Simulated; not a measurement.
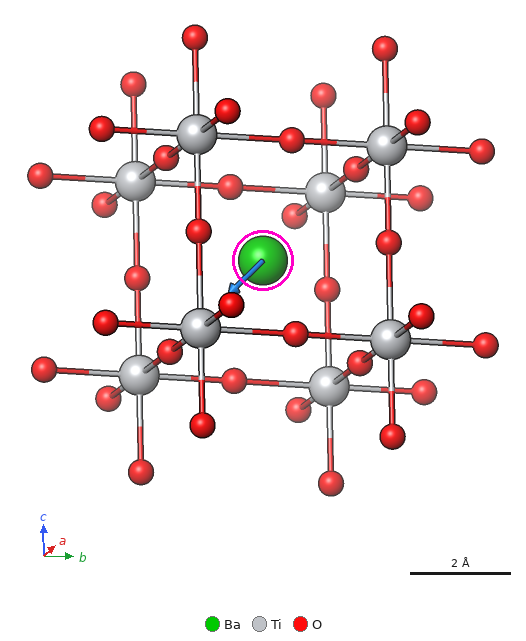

A scan of solid BaTiO3 (Pm-3m): Ba1 (one in each cell of 5 atoms) is moved towards the nearest copy of atom 3 (O) at 2.842 Å, all else fixed. The picture shows the reference cell. The blue arrows give the direction of positive displacement. The ringed atoms are those of the scanned coordinate. A ball-and-stick model of the cell of the calculation, seen along the a axis, with a slight tilt.

Theory: DFT PBE, scalar-relativistic, plane waves, PAW. Set-up: plane-wave cutoff 420 eV; k-point mesh 8 × 8 × 8; occupations gaussian; smearing width 0.05 eV; no spin polarisation. Energies (free energies at the smearing named) are counted from the relaxed crystal.

The input:
```yaml
crystal:
  lattice:
    - [4.0192501416, 0.0, 0.0]
    - [0.0, 4.0192501416, 0.0]
    - [0.0, 0.0, 4.0192501416]
  atoms:
    - { symbol: Ba, position: [0.5, 0.5, 0.5] }
    - { symbol: Ti, position: [0.0, 0.0, 0.0] }
    - { symbol: O, position: [0.5, 0.0, 0.0] }
    - { symbol: O, position: [0.0, 0.5, 0.0] }
    - { symbol: O, position: [0.0, 0.0, 0.5] }
basis:
  ecutwfc: 420
kpoints:
  mp_grid: { grid: [8, 8, 8] }
hamiltonian:
  xc: pbe
scf:
  occupations: { method: gaussian, width: 0.05 }
output:
  forces: true
  stress: true
  eigenvalues: true
  write_density: true
  write_potential: true
  elf: true
  volumetric_format: npy
```

Launched with:
```bash
dft run input.yaml --threads 1 --pin off --max-ram 2560MiB --backend cpu --events-out ev --progress --plain --runs-dir out
```

### Predict the energy profile (the displacement: −0.1000, −0.0667, −0.0333, 0.0000, 0.0167, 0.0333, 0.0500, 0.0667, 0.0833, 0.1000 Å).

```
displacement (Å)  energy change (meV/cell)
         −0.1000                      28.4
         −0.0667                      12.6
         −0.0333                       3.1
          0.0000                       0.0
          0.0167                       0.8
          0.0333                       3.1
          0.0500                       7.1
          0.0667                      12.6
          0.0833                      19.7
          0.1000                      28.4
```

Points that are alike by symmetry were computed once.

Of the computed points the lowest is at the displacement 0.00 Å, 0.0 meV/cell. The end points stand at 28.4 meV/cell (−0.10 Å) and 28.4 meV/cell (0.10 Å). The curvature at zero is about 5.6 eV/Å². The well is symmetric. The distortion takes the space group from Pm-3m to Amm2.

Cost: 7 of the runs behind this (PBE single point; inputs of 5 atoms) needed 4.6 to 19 s of wall time each (median 19 s), on one thread of Arm Neoverse V2. The hosts were shared, and the program was a development build.
